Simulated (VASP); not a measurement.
The calculation's input:

```
SYSTEM = ZrSeS
PREC = Accurate
ENCUT = 520
EDIFF = 1E-7
ISMEAR = 0
SIGMA = 0.02
LREAL = .False.
LASPH = .True.
NELM = 100
ALGO = Fast
ISIF = 2
LWAVE = .False.
LCHARG = .True.
LDIPOL = .True.
IDIPOL = 3
DIPOL = 0.5 0.5 0.501
GGA = PE
IVDW = 12
LELF = .True.
LVHAR = .True.
LVACPOTAV = .True.
NBANDS = 19
```

Launched as:

```sh
cat potpaw_PBE.64/Se/POTCAR potpaw_PBE.64/Zr_sv/POTCAR potpaw_PBE.64/S/POTCAR > POTCAR
mpirun -np 1 vasp_std > vasp.out
```

The calculation used Kohn-Sham DFT of a periodic cell, PBE with D3(BJ), VASP PAW PBE potentials, recommended in VASP 6.6.1.

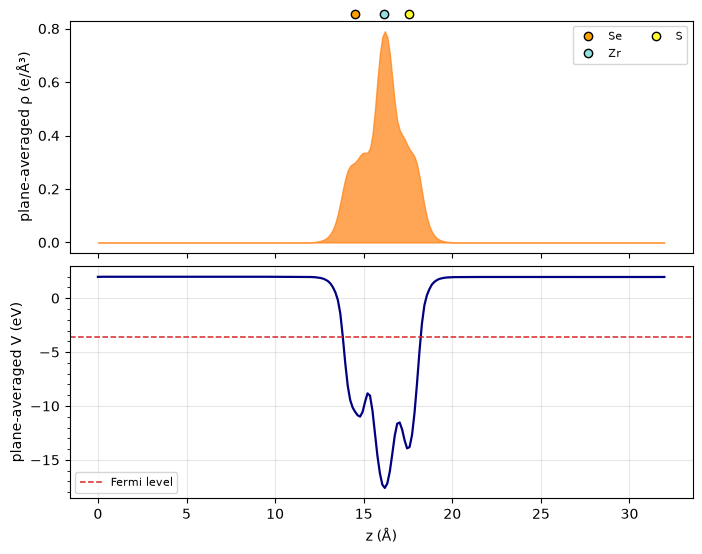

ZrSeS (slab). Plane average of the electrostatic potential (local pseudopotential plus Hartree) felt by an electron and of the valence electron density across the slab. Circles mark the heights of the atoms.

Core electrons are frozen (PAW), and the valence fields are smoothed inside the atomic spheres.

**How far above the Fermi level of the calculation is the vacuum level?**

5.6 eV. The slab has a gap, so the Fermi level lies inside it and this isn't a work function in the metallic sense.

**What are the slab's thickness and the vacuum gap?**

The outermost nuclei are 3.1 Å apart, in 3 atomic planes; the empty part of the cell is 29.1 Å wide.

Time and hardware: the PBE+D3(BJ) single point behind this (3 atoms in its input) needed 6 min on one MPI rank of Intel Xeon 6975P-C (Granite Rapids). The host was shared with other jobs.
